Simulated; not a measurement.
# Geometry relaxation, with input and output: Zr$_{7}$PO$_{16}$ (charge +1) (part 2 of 4)

The same run, continued: Zr$_{7}$PO$_{16}$ (defect cell, 24 atoms in the cell, total charge +1); DFT PBE, scalar-relativistic, plane waves, PAW, no spin polarisation; cutoff 420 eV, 2×2×2 k-mesh, Gaussian smearing of 0.02 eV. The structure derives from a Materials Project entry. It belongs to a series of runs on one base structure; here: P_Zr, charge +1, atoms relaxed at the host's cell.

Geometry of the input (Å; fractional positions):
```
-4.2974  0.0000  -5.2918
5.1896  5.2421  -0.0120
5.1896  -5.2421  -0.0120
P  0.1665  0.4744  0.5511
Zr 0.2121  0.9451  0.9841
Zr 0.7184  0.4855  0.9445
Zr 0.7081  0.9741  0.4387
Zr 0.3022  0.0341  0.5501
Zr 0.2838  0.5100  0.0669
Zr 0.7944  0.0545  0.0113
Zr 0.7686  0.5593  0.5095
O  0.1573  0.6837  0.5347
O  0.1511  0.1944  0.0138
O  0.6535  0.0169  0.6897
O  0.6435  0.5099  0.1892
O  0.9683  0.3868  0.1153
O  0.9815  0.8853  0.6349
O  0.5458  0.3563  0.6165
O  0.5155  0.8618  0.0987
O  0.4743  0.1352  0.8858
O  0.4902  0.6462  0.3872
O  0.0033  0.0792  0.3532
O  0.0282  0.6107  0.8625
O  0.3358  0.4841  0.7850
O  0.3638  0.9903  0.3061
O  0.8517  0.8012  0.9756
O  0.8820  0.3210  0.4954
```

**What the program printed, continued**
```
SCF iter   1: F=—  HF=-39169.787736 eV  |F-HF|=—  |Δ(HF+E_count)|=         —  Δρ=2.12e-2  dr2=7.81e-1  ethr=4.19e-4  ⟨swp⟩=2.0  Hψ=1733  notcnv=0  defer=66
preconditioner: auto → Resta (q_TF=auto, 2.531 Å⁻¹)  ε∞=4.0  [insulator: Δε(μ)=4.080 eV  Ē_g=16.573 eV  σ=0.020 eV  W_gap=1.00  n_scr=74 (ndim 8)  ℏωp=28.5 eV  f_vac=0.045  D(μ)=0.00/eV (n_scr^D=0)  ε∞_Penn≈4.0]
SCF iter   2: F=—  HF=-39169.634377 eV  |F-HF|=—  |Δ(HF+E_count)|=   1.53e-1  Δρ=1.05e-2  dr2=1.84e-1  ethr=4.19e-4  ⟨swp⟩=2.5  Hψ=687  notcnv=0  defer=66
SCF iter   3: F=—  HF=-39169.608917 eV  |F-HF|=—  |Δ(HF+E_count)|=   2.55e-2  Δρ=4.08e-3  dr2=3.34e-2  ethr=9.99e-5  ⟨swp⟩=2.5  Hψ=822  notcnv=0  defer=68
SCF iter   4: F=—  HF=-39169.603809 eV  |F-HF|=—  |Δ(HF+E_count)|=   5.11e-3  Δρ=8.96e-4  dr2=1.81e-3  ethr=1.82e-5  ⟨swp⟩=2.0  Hψ=680  notcnv=0  defer=68
SCF iter   5: F=—  HF=-39169.604236 eV  |F-HF|=—  |Δ(HF+E_count)|=   4.28e-4  Δρ=5.44e-4  dr2=7.20e-4  ethr=9.84e-7  ⟨swp⟩=2.0  Hψ=652  notcnv=0  defer=68
SCF iter   6: F=—  HF=-39169.604175 eV  |F-HF|=—  |Δ(HF+E_count)|=   6.12e-5  Δρ=1.41e-4  dr2=4.31e-5  ethr=5.43e-8  ⟨swp⟩=20.5  Hψ=4781  notcnv=0
SCF iter   7: F=-39169.604196 eV  HF=-39169.604202 eV  |F-HF|=5.79e-6  |Δ(HF+E_count)|=   2.73e-5  Δρ=7.21e-5  dr2=1.22e-5  ethr=2.34e-8  ⟨swp⟩=13.0  Hψ=4503  notcnv=0
SCF 6 converged in 7 iterations: F = -39169.604196 eV  dr2 = 1.22e-5
  greatest PAW one-centre occupation: 0.995 electrons in one spin orbital (limit 2), on the Zr atom at site 4 (counted from 0), in its partial waves of l = 0
relax step   6: F+E_penalty+E_count = -39169.60419642 eV  Δ(F+E_penalty+E_count) = -1.473e-1 eV  max|allowed force component| = 4.454e0 eV/Å  Δτ_max = 0.1956 Å  (7 SCF iters, dr2 threshold 1.00e-4 eV, accepted)
SCF iter   1: F=—  HF=-39170.005093 eV  |F-HF|=—  |Δ(HF+E_count)|=         —  Δρ=1.18e-2  dr2=2.18e-1  ethr=2.41e-3  ⟨swp⟩=5.0  Hψ=962  notcnv=0  defer=66
preconditioner: auto → Resta (q_TF=auto, 2.531 Å⁻¹)  ε∞=4.0  [insulator: Δε(μ)=4.111 eV  Ē_g=16.530 eV  σ=0.020 eV  W_gap=1.00  n_scr=74 (ndim 8)  ℏωp=28.5 eV  f_vac=0.042  D(μ)=0.00/eV (n_scr^D=0)  ε∞_Penn≈4.0]
SCF iter   2: F=—  HF=-39169.957317 eV  |F-HF|=—  |Δ(HF+E_count)|=   4.78e-2  Δρ=6.36e-3  dr2=6.30e-2  ethr=1.18e-4  ⟨swp⟩=2.2  Hψ=759  notcnv=0  defer=66
SCF iter   3: F=—  HF=-39169.953553 eV  |F-HF|=—  |Δ(HF+E_count)|=   3.76e-3  Δρ=2.98e-3  dr2=2.04e-2  ethr=3.42e-5  ⟨swp⟩=3.0  Hψ=704  notcnv=0  defer=66
SCF iter   4: F=—  HF=-39169.949929 eV  |F-HF|=—  |Δ(HF+E_count)|=   3.62e-3  Δρ=6.10e-4  dr2=7.51e-4  ethr=1.11e-5  ⟨swp⟩=2.0  Hψ=680  notcnv=0  defer=66
SCF iter   5: F=—  HF=-39169.950148 eV  |F-HF|=—  |Δ(HF+E_count)|=   2.19e-4  Δρ=2.98e-4  dr2=2.10e-4  ethr=4.08e-7  ⟨swp⟩=2.0  Hψ=673  notcnv=0  defer=66
SCF iter   6: F=-39169.950164 eV  HF=-39169.950162 eV  |F-HF|=2.19e-6  |Δ(HF+E_count)|=   1.42e-5  Δρ=9.84e-5  dr2=2.20e-5  ethr=5.43e-8  ⟨swp⟩=20.5  Hψ=4713  notcnv=0
SCF 7 converged in 6 iterations: F = -39169.950164 eV  dr2 = 2.20e-5
relax step   7: F+E_penalty+E_count = -39169.95016415 eV  Δ(F+E_penalty+E_count) = -3.460e-1 eV  max|allowed force component| = 1.313e0 eV/Å  Δτ_max = 0.2000 Å  (6 SCF iters, dr2 threshold 1.00e-4 eV, accepted)
SCF iter   1: F=—  HF=-39170.021396 eV  |F-HF|=—  |Δ(HF+E_count)|=         —  Δρ=8.06e-3  dr2=1.04e-1  ethr=5.79e-4  ⟨swp⟩=4.0  Hψ=946  notcnv=0  defer=71
preconditioner: auto → Resta (q_TF=auto, 2.531 Å⁻¹)  ε∞=4.0  [insulator: Δε(μ)=4.128 eV  Ē_g=16.516 eV  σ=0.020 eV  W_gap=1.00  n_scr=74 (ndim 8)  ℏωp=28.5 eV  f_vac=0.040  D(μ)=0.00/eV (n_scr^D=0)  ε∞_Penn≈4.0]
SCF iter   2: F=—  HF=-39170.003659 eV  |F-HF|=—  |Δ(HF+E_count)|=   1.77e-2  Δρ=4.32e-3  dr2=3.09e-2  ethr=5.63e-5  ⟨swp⟩=2.0  Hψ=718  notcnv=0  defer=71
SCF iter   3: F=—  HF=-39170.001306 eV  |F-HF|=—  |Δ(HF+E_count)|=   2.35e-3  Δρ=1.95e-3  dr2=8.67e-3  ethr=1.68e-5  ⟨swp⟩=2.0  Hψ=674  notcnv=0  defer=71
SCF iter   4: F=—  HF=-39169.999644 eV  |F-HF|=—  |Δ(HF+E_count)|=   1.66e-3  Δρ=3.96e-4  dr2=3.18e-4  ethr=4.71e-6  ⟨swp⟩=2.0  Hψ=674  notcnv=0  defer=71
SCF iter   5: F=—  HF=-39169.999749 eV  |F-HF|=—  |Δ(HF+E_count)|=   1.06e-4  Δρ=1.90e-4  dr2=8.72e-5  ethr=1.73e-7  ⟨swp⟩=2.0  Hψ=620  notcnv=0  defer=71
SCF iter   6: F=-39169.999755 eV  HF=-39169.999755 eV  |F-HF|=6.84e-7  |Δ(HF+E_count)|=   5.12e-6  Δρ=6.72e-5  dr2=1.04e-5  ethr=4.74e-8  ⟨swp⟩=21.8  Hψ=5136  notcnv=0
SCF 8 converged in 6 iterations: F = -39169.999755 eV  dr2 = 1.04e-5
relax step   8: F+E_penalty+E_count = -39169.99975526 eV  Δ(F+E_penalty+E_count) = -4.959e-2 eV  max|allowed force component| = 2.885e-1 eV/Å  Δτ_max = 0.1151 Å  (6 SCF iters, dr2 threshold 1.00e-4 eV, accepted)
SCF iter   1: F=—  HF=-39170.023359 eV  |F-HF|=—  |Δ(HF+E_count)|=         —  Δρ=5.82e-3  dr2=5.51e-2  ethr=3.00e-4  ⟨swp⟩=4.0  Hψ=946  notcnv=0  defer=71
preconditioner: auto → Resta (q_TF=auto, 2.531 Å⁻¹)  ε∞=4.0  [insulator: Δε(μ)=4.189 eV  Ē_g=16.520 eV  σ=0.020 eV  W_gap=1.00  n_scr=74 (ndim 8)  ℏωp=28.5 eV  f_vac=0.039  D(μ)=0.00/eV (n_scr^D=0)  ε∞_Penn≈4.0]
SCF iter   2: F=—  HF=-39170.016068 eV  |F-HF|=—  |Δ(HF+E_count)|=   7.29e-3  Δρ=3.17e-3  dr2=1.62e-2  ethr=3.00e-5  ⟨swp⟩=2.5  Hψ=675  notcnv=0  defer=71
SCF iter   3: F=—  HF=-39170.015598 eV  |F-HF|=—  |Δ(HF+E_count)|=   4.70e-4  Δρ=1.58e-3  dr2=6.20e-3  ethr=8.81e-6  ⟨swp⟩=2.0  Hψ=672  notcnv=0  defer=71
SCF iter   4: F=—  HF=-39170.014478 eV  |F-HF|=—  |Δ(HF+E_count)|=   1.12e-3  Δρ=2.96e-4  dr2=2.03e-4  ethr=3.37e-6  ⟨swp⟩=2.0  Hψ=611  notcnv=0  defer=71
SCF iter   5: F=—  HF=-39170.014604 eV  |F-HF|=—  |Δ(HF+E_count)|=   1.26e-4  Δρ=1.45e-4  dr2=4.79e-5  ethr=1.10e-7  ⟨swp⟩=2.0  Hψ=649  notcnv=0  defer=71
SCF iter   6: F=—  HF=-39170.014608 eV  |F-HF|=—  |Δ(HF+E_count)|=   4.46e-6  Δρ=5.04e-5  dr2=5.83e-6  ethr=2.60e-8  ⟨swp⟩=2.0  Hψ=649  notcnv=0  defer=71
SCF iter   7: F=-39170.014612 eV  HF=-39170.014611 eV  |F-HF|=4.14e-7  |Δ(HF+E_count)|=   3.03e-6  Δρ=1.80e-5  dr2=9.27e-7  ethr=2.83e-9  ⟨swp⟩=19.5  Hψ=4142  notcnv=0
SCF 9 converged in 7 iterations: F = -39170.014612 eV  dr2 = 9.27e-7
relax step   9: F+E_penalty+E_count = -39170.01461152 eV  Δ(F+E_penalty+E_count) = -1.486e-2 eV  max|allowed force component| = 2.659e-1 eV/Å  Δτ_max = 0.0805 Å  (7 SCF iters, dr2 threshold 5.20e-6 eV, accepted)
SCF iter   1: F=—  HF=-39170.023767 eV  |F-HF|=—  |Δ(HF+E_count)|=         —  Δρ=2.01e-3  dr2=6.97e-3  ethr=3.19e-5  ⟨swp⟩=3.0  Hψ=874  notcnv=0  defer=71
preconditioner: auto → Resta (q_TF=auto, 2.531 Å⁻¹)  ε∞=4.0  [insulator: Δε(μ)=4.154 eV  Ē_g=16.512 eV  σ=0.020 eV  W_gap=1.00  n_scr=74 (ndim 8)  ℏωp=28.5 eV  f_vac=0.040  D(μ)=0.00/eV (n_scr^D=0)  ε∞_Penn≈4.0]
SCF iter   2: F=—  HF=-39170.022754 eV  |F-HF|=—  |Δ(HF+E_count)|=   1.01e-3  Δρ=1.06e-3  dr2=1.88e-3  ethr=3.79e-6  ⟨swp⟩=2.0  Hψ=588  notcnv=0  defer=71
SCF iter   3: F=—  HF=-39170.022727 eV  |F-HF|=—  |Δ(HF+E_count)|=   2.65e-5  Δρ=5.74e-4  dr2=7.71e-4  ethr=1.02e-6  ⟨swp⟩=2.0  Hψ=596  notcnv=0  defer=71
SCF iter   4: F=—  HF=-39170.022594 eV  |F-HF|=—  |Δ(HF+E_count)|=   1.33e-4  Δρ=9.79e-5  dr2=2.53e-5  ethr=4.19e-7  ⟨swp⟩=2.0  Hψ=605  notcnv=0  defer=71
SCF iter   5: F=-39170.022601 eV  HF=-39170.022601 eV  |F-HF|=8.29e-8  |Δ(HF+E_count)|=   6.70e-6  Δρ=3.50e-5  dr2=2.96e-6  ethr=2.40e-9  ⟨swp⟩=18.0  Hψ=4712  notcnv=0
SCF 10 converged in 5 iterations: F = -39170.022601 eV  dr2 = 2.96e-6
relax step  10: F+E_penalty+E_count = -39170.02260059 eV  Δ(F+E_penalty+E_count) = -7.989e-3 eV  max|allowed force component| = 3.818e-2 eV/Å  Δτ_max = 0.0207 Å  (5 SCF iters, dr2 threshold 4.42e-6 eV, accepted)
SCF iter   1: F=—  HF=-39170.022749 eV  |F-HF|=—  |Δ(HF+E_count)|=         —  Δρ=3.92e-4  dr2=2.83e-4  ethr=1.31e-6  ⟨swp⟩=2.0  Hψ=849  notcnv=0  defer=71
preconditioner: auto → Resta (q_TF=auto, 2.531 Å⁻¹)  ε∞=4.0  [insulator: Δε(μ)=4.161 eV  Ē_g=16.515 eV  σ=0.020 eV  W_gap=1.00  n_scr=74 (ndim 8)  ℏωp=28.5 eV  f_vac=0.040  D(μ)=0.00/eV (n_scr^D=0)  ε∞_Penn≈4.0]
SCF iter   2: F=—  HF=-39170.022711 eV  |F-HF|=—  |Δ(HF+E_count)|=   3.82e-5  Δρ=2.01e-4  dr2=6.61e-5  ethr=1.54e-7  ⟨swp⟩=2.5  Hψ=685  notcnv=0  defer=71
SCF iter   3: F=—  HF=-39170.022789 eV  |F-HF|=—  |Δ(HF+E_count)|=   7.78e-5  Δρ=1.02e-4  dr2=2.39e-5  ethr=3.59e-8  ⟨swp⟩=2.0  Hψ=644  notcnv=0  defer=71
SCF iter   4: F=—  HF=-39170.022785 eV  |F-HF|=—  |Δ(HF+E_count)|=   3.66e-6  Δρ=1.95e-5  dr2=9.62e-7  ethr=1.30e-8  ⟨swp⟩=2.0  Hψ=633  notcnv=0  defer=71
SCF iter   5: F=—  HF=-39170.022786 eV  |F-HF|=—  |Δ(HF+E_count)|=   2.49e-7  Δρ=6.71e-6  dr2=1.11e-7  ethr=5.23e-10  ⟨swp⟩=2.0  Hψ=624  notcnv=0  defer=71
SCF iter   6: F=-39170.022786 eV  HF=-39170.022786 eV  |F-HF|=9.39e-9  |Δ(HF+E_count)|=   3.29e-8  Δρ=3.70e-6  dr2=3.26e-8  ethr=5.43e-11  ⟨swp⟩=14.8  Hψ=3462  notcnv=0
SCF 11 converged in 6 iterations: F = -39170.022786 eV  dr2 = 3.26e-8
relax step  11: F+E_penalty+E_count = -39170.02278554 eV  Δ(F+E_penalty+E_count) = -1.850e-4 eV  max|allowed force component| = 1.084e-2 eV/Å  Δτ_max = 0.0041 Å  (6 SCF iters, accepted)
```

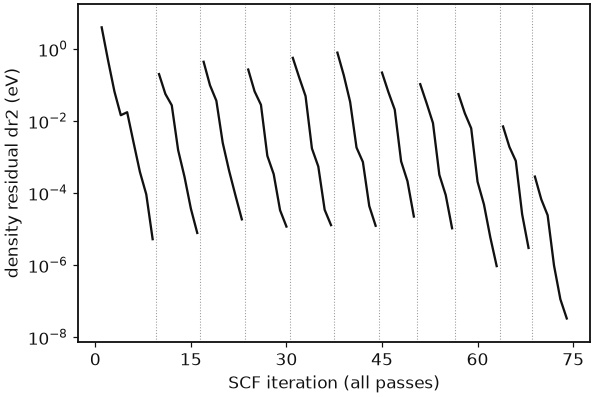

**Figure 1.** Convergence of the self-consistent field: density residual dr2 against the SCF iteration. The dotted lines part the SCF passes of the relaxation: geometry steps, rejected trials and re-solves on a re-selected basis. The 11 passes take 5 to 9 iterations each, 74 in all.

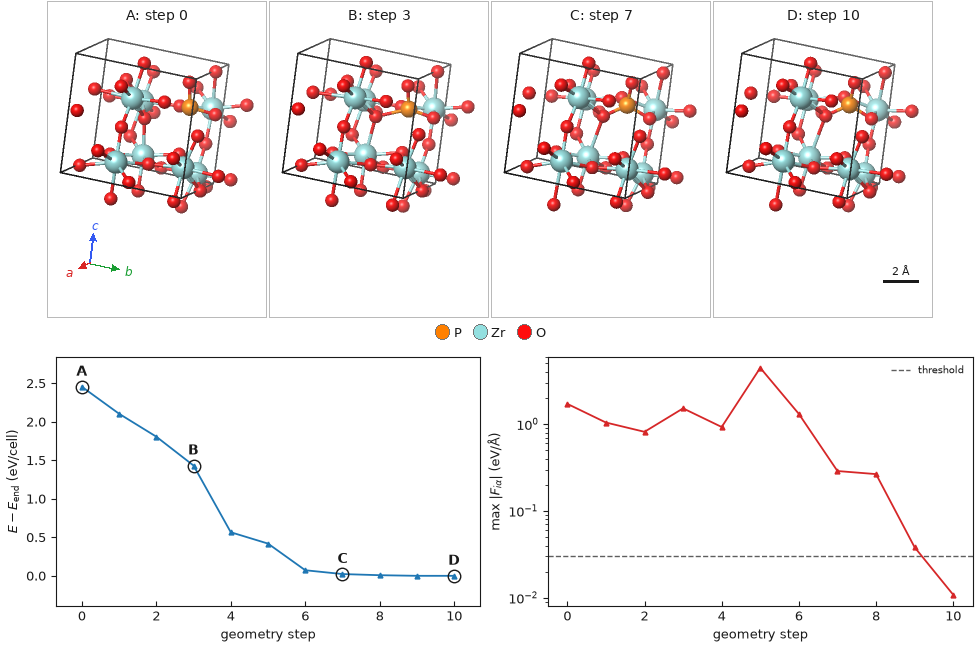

**Figure 2.** Frames of the relaxation (ball-and-stick view of the cell of the calculation (origin shifted), with bonded neighbours outside it, seen slightly off an axis) above the curves, on which the letters mark them (the first geometry is step 0 here and step 1 in the log).

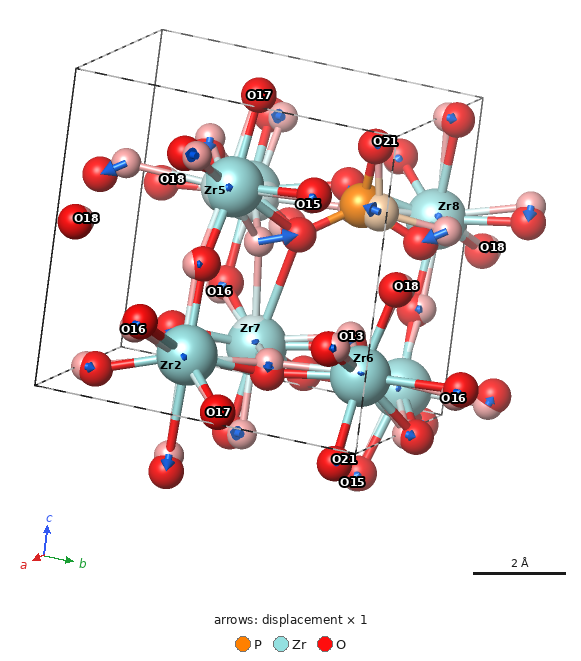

**Figure 3.** Start (faint) and end (solid) with the displacements as blue arrows, at true length (ball-and-stick view of the cell of the calculation (origin shifted), with bonded neighbours outside it, seen slightly off an axis). The energy falls by 2.455 eV per cell of the calculation in 10 geometry steps. The largest force component goes from 1.7 to 0.011 eV/Å. The atom that moves furthest is O19 (0.91 Å). By element the largest moves are O 0.91 Å, P 0.45 Å, Zr 0.20 Å. The cell stays as it was. Distances before and after: P1–O19 2.734 → 1.578 Å, Zr5–O9 2.303 → 2.976 Å, Zr4–O19 2.191 → 2.669 Å, Zr7–O19 2.237 → 2.709 Å. New near contacts form: P1–O19 (2.73 → 1.58 Å). Among the angles that change: Zr5–O19–Zr7 136.1° → 111.9°, Zr4–O16–Zr7 104.9° → 121.9°, Zr2–O14–Zr4 133.1° → 116.8°. (Atoms are counted from 1 in the order of the input.)

```
SCF converged after 6 iterations
Free energy (F): -39170.022786 eV
Harris-Foulkes:  -39170.022786 eV  (|F-HF|=9.39e-9)
Internal energy: -39170.022786 eV  (E = F + TS)
E sigma→0 (E₀):  -39170.022786 eV
Fermi energy:    11.300419 eV
--- Per-component energies (eV) ---
  E_band       = -810.006061
  E_kinetic    = 5224.612825
  E_local      = -10381.025430  (includes V_loc(G=0)·N_el)
  E_nonlocal   = 1324.780202
  E_hartree    = 3532.288344
  E_xc         = -2382.058968
  E_vxc        = -2914.355669  (∫ρ·V_xc dr)
  E_paw        = -23767.145390  (= ΣΔE_a)
  E_vpaw       = -1128.631850  (= ΣTr[D̂ρ^β])
  E_aug_tail   = 0.039741  (compensation charges beyond the density's cutoff)
  E_ewald      = -12721.514109
  E_smearing   = -0.000000  (= −TS)
  E_closure    = 0.000000  (closes the sum)
  E_deformation_potential = 18.855134  (in the stress; not in F)
  Σ components = -39170.022786   (vs F -39170.022786, Δ=0.00e0)
--- Forces (eV/Å), atoms counted from 1 ---
  atom   1  P      0.01084093     0.00480196     0.00633107
  atom   2  Zr    -0.00158003    -0.00414563    -0.00071516
  atom   3  Zr     0.00272367     0.00054629     0.00095640
  atom   4  Zr    -0.00097922     0.00108056     0.00038775
  atom   5  Zr     0.00114871     0.00127636    -0.00315439
  atom   6  Zr     0.00365755     0.00405398    -0.00277498
  atom   7  Zr     0.00257759    -0.00097563     0.00391814
  atom   8  Zr    -0.00296409    -0.00237356     0.00171263
  atom   9  O     -0.00166246    -0.00081180     0.00103389
  atom  10  O     -0.00320810     0.00045446    -0.00251055
  atom  11  O     -0.00002664     0.00069475    -0.00206559
  atom  12  O      0.00146122    -0.00086973     0.00268646
  atom  13  O     -0.00189259    -0.00114335    -0.00289185
  atom  14  O      0.00088155     0.00285550     0.00043803
  atom  15  O     -0.00431302    -0.00243945     0.00324774
  atom  16  O      0.00192318    -0.00113840     0.00057433
  atom  17  O     -0.00061062    -0.00132240     0.00299929
  atom  18  O     -0.00127290     0.00268457    -0.00010356
  atom  19  O     -0.00260486    -0.00194785    -0.00039999
  atom  20  O      0.00010481    -0.00173590    -0.00311519
  atom  21  O     -0.00148423    -0.00376767    -0.00404470
  atom  22  O      0.00069714     0.00139201     0.00274252
  atom  23  O      0.00109991     0.00133492    -0.00451518
  atom  24  O     -0.00450638     0.00149675    -0.00071996
  max |Σ_I F_I| component: 1.72e-5 eV/Å
--- Charged-cell corrections in eV (Makov–Payne, q = +1.000 e, ε = [[24.654, 0.000, 1.482], [0.000, 22.867, 0.000], [1.482, 0.000, 18.494]]) ---
  F (periodic)     = -39170.022786  (uncorrected; the corrections below are reported, never added to it)
  E_corr1          = +0.143623  (monopole, q²α_M/2ε̄L, of the cell on which ε is isotropic)
  F Makov-Payne    = -39169.879162  (F + E_corr1; no measured alignment; for a localised charge, not one spread in a band: unchecked)
  no potential alignment in this run, which stands beside a crystal: run the host's input off dft write-host-input, and read the two finished runs by dft place-levels (neither reads a slab, a wire or a sheet, whose cell leaves a vacuum)
--- Band table (eV) ---
```

Run time: the PBE relaxation behind this (24 atoms in its input) took 55 s of wall time on 8 threads of Arm Neoverse V1, with a peak memory of 0.97 GiB. Command: `dft run input.yaml --threads 8 --pin off --max-ram 16384MiB --backend cpu --events-out ev --progress --plain --runs-dir out`. The machine was shared, and the program was a development build.
